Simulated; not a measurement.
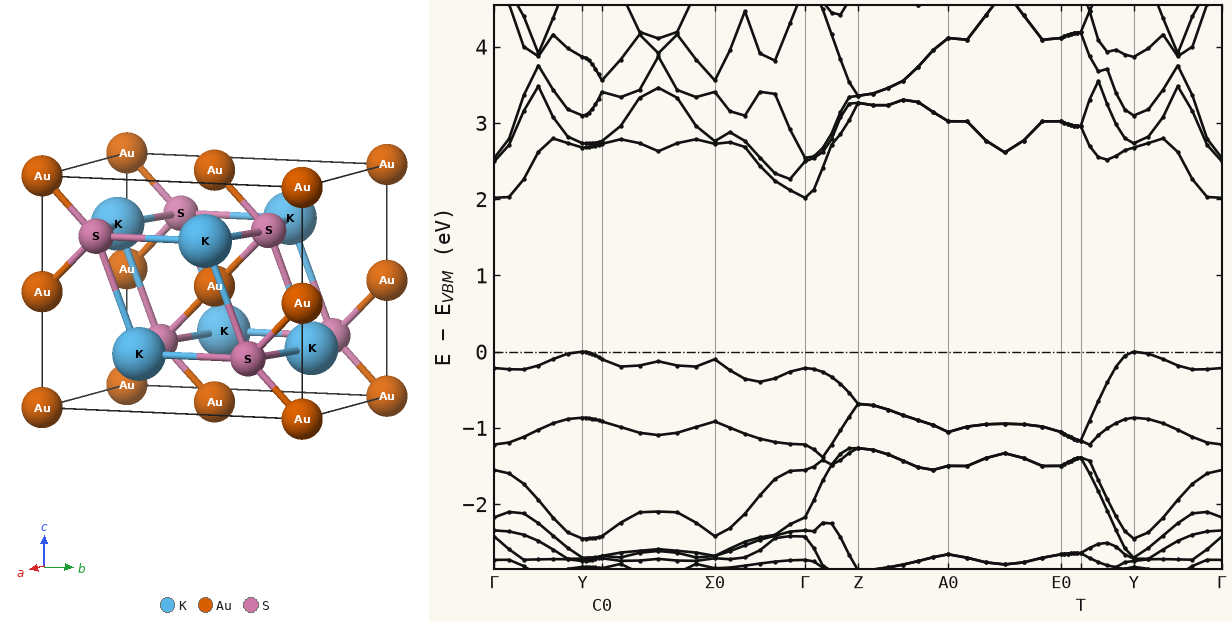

Band structure, beside the structure. Energies are counted from the top of the valence band. The path runs straight from each named point to the next. The path has few k points, so lines between them are rough.

System: KAuS, space group Cmcm (No. 63), 6 atoms in the cell.

```yaml
crystal:
  lattice:
    - [3.13640, 3.90558, 0.00000]
    - [3.13640, -3.90558, 0.00000]
    - [0.00000, 0.00000, -6.48774]
  atoms:
    - { symbol: K, position: [0.37300, 0.62700, 0.75000] }
    - { symbol: K, position: [0.62700, 0.37300, 0.25000] }
    - { symbol: Au, position: [0.00000, 0.00000, 0.00000] }
    - { symbol: Au, position: [0.00000, 0.00000, 0.50000] }
    - { symbol: S, position: [0.79200, 0.20800, 0.75000] }
    - { symbol: S, position: [0.20800, 0.79200, 0.25000] }
```

DFT with PBE, PAW plane waves, no spin polarisation, 5×5×4 k mesh, 420 eV cutoff, Fermi-Dirac smearing of 0.1 eV.

Is there a gap? Give its size, its kind and where the band edges lie.

Answer. A semiconductor. The gap along this path is 2.02 eV and indirect, from the valence-band top at Y to the conduction-band bottom at Γ; the smallest direct gap is 2.23 eV, at Γ.

What are the direct gaps at Γ, E0 and Y?

Answer. The direct gaps are 2.23 eV at Γ, 4.08 eV at E0 and 2.68 eV at Y.

How much do the top valence band and the lowest conduction band disperse along the path?

Answer. The top valence band spans 1.2 eV and the lowest conduction band 1.3 eV.

The atoms aren't at rest in this cell (largest force 0.5 eV/Å), so the relaxed material can differ. Spin-orbit coupling is left out, which matters for Au.

Cost: the run behind this (6 atoms in its input) took 67 s on one thread (processor not recorded). The program was a development build.
